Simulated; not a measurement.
**A point defect in ZnO: densities and their changes**

Supercell: a = 8.46 Å, b = 8.46 Å, c = 12.51 Å, α = 105.93°, β = 107.53°, γ = 98.54°.

Method: DFT PBE, scalar-relativistic, plane waves, PAW.

Core electrons are frozen (PAW), so the maps are meaningful between the atoms, not at the nuclei.

## 1. The defect

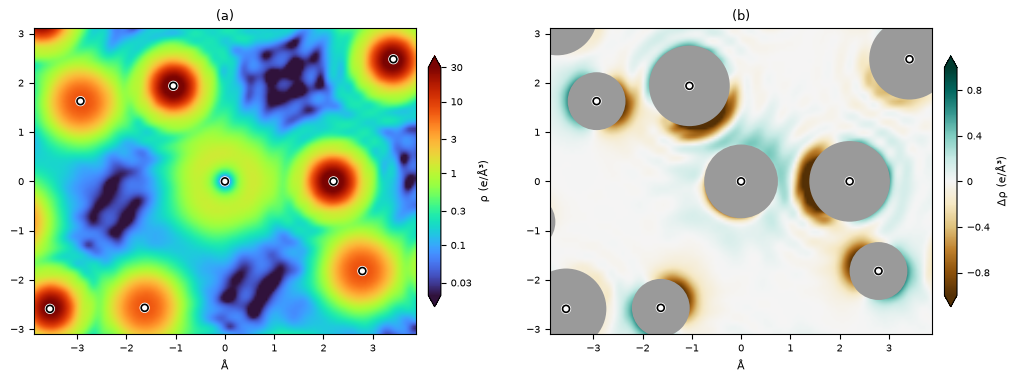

A point defect in ZnO, in a 64-site supercell (relaxed): (a) valence pseudo-density and (b) its difference from the perfect crystal, on a plane through the defect site (centre) and two of its neighbours; periodic copies of the defect may show near the edges. Circles mark nuclei; grey discs cover the cores in (b).

Host space group P4_2/mnm; k mesh 2×2×2, Gaussian smearing of 0.05 eV; spin-polarised. The host cell comes from a database of computed structures, not from a measurement. Periodic copies of the defect are only 8.5 Å apart, so its states may overlap. The defect started at one place with small seeded moments; other sites and spin states weren't tried.

Which defect is it: interstitial H, S on an oxygen site or a zinc vacancy?

S on an oxygen site: the site holds an atom whose density differs from that of its host twins. Counted by group, the number of valence electrons is unchanged (the map also holds the semicore shells that the PAW files keep).

## 2. States near the Fermi level

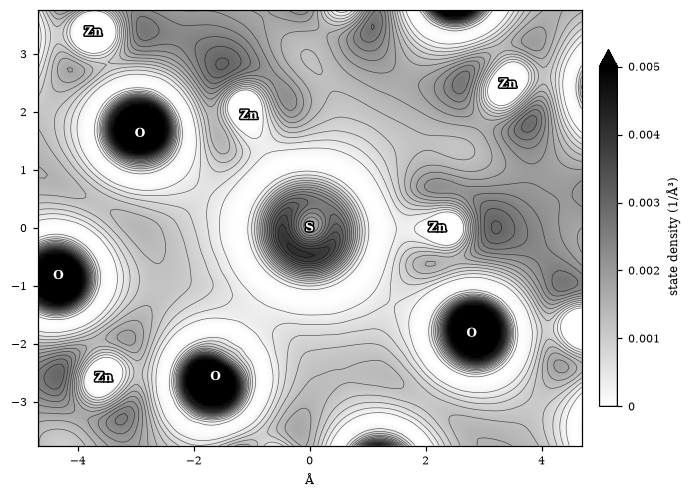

S on an oxygen site in ZnO (64-site supercell, relaxed). Density of the Kohn–Sham states between +0.42 and +1.03 eV from the Fermi level (set midway between the highest filled and lowest empty level), scaled to one electron: a map on a plane through the defect site (centre) and two of its neighbours; periodic copies of the defect may show near the edges.

Is this a localised defect state, and where does it sit?

The state is spread over much of the cell: under 10 % lies on the five atoms within 2.3 Å of the site, out of 64. Shares are sums over atomic cells sized by the Bader volumes. Projected on a minimal set of atomic orbitals, a measure other than the cells, its character is Zn 4s (70 %) and O 2s (30 %). The window holds 0.2 one-electron states a cell. The perfect supercell's gap on this k mesh is 0.8 eV (semilocal functionals narrow gaps, and a coarse mesh can miss the band edges).

## 3. Changing the charge

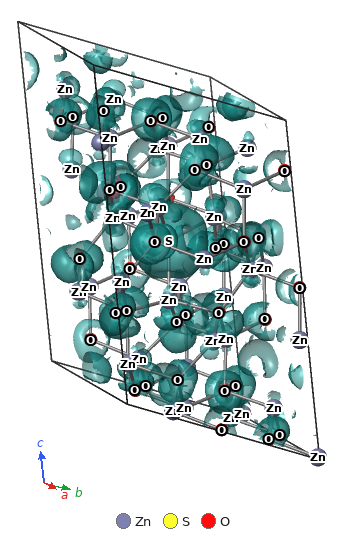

S on an oxygen site in ZnO (64-site supercell, charge +1 at the neutral defect's positions). Change of density from the neutral defect, for each electron removed, positive where density is lost: teal surfaces at +0.002 and pink ones at −0.002 1/Å³, in the supercell (defect at the centre) seen slightly off an axis (the regions close to the nuclei are left out). Cores are masked to 0.8 Å (Zn), 0.7 Å (S) and 0.6 Å (O).

Host space group P4_2/mnm; k mesh 2×2×2, Gaussian smearing of 0.05 eV; spin-polarised; the charge is compensated by a uniform background, with no correction for the cell's size. The host cell comes from a database of computed structures, not from a measurement. Periodic copies of the defect are only 8.5 Å apart, so its states may overlap. The defect started at one place with small seeded moments; other sites and spin states weren't tried.

Where does the charge come from or go?

The map is the change of the whole density, so it holds the host's screening as well as the carrier: about 10 % of it stands above the even share that like atoms far from the site hold, and about 10 % lies on the five atoms within 2.3 Å of the site, out of 64. The largest shares are on the S atom at the site (under 10 %). Shares are sums over atomic cells sized by the Bader volumes. Neither charge state keeps a moment in this calculation; in the one with an odd electron count both spins share partly filled bands, which isn't shown to be the ground state. The charged cell has no gap at its Fermi level and the moment changes by less than the charge: the charge is exchanged largely with partly filled bands or levels, so in this small cell it isn't a clean charge state of the defect, whatever the isolated defect does.

Run times: 6.2 min (neutral defect), 40 s (perfect supercell), 8.3 min (state densities) and 6.2 min (charged defect), on 8 threads of Arm Neoverse N1 (shared host).
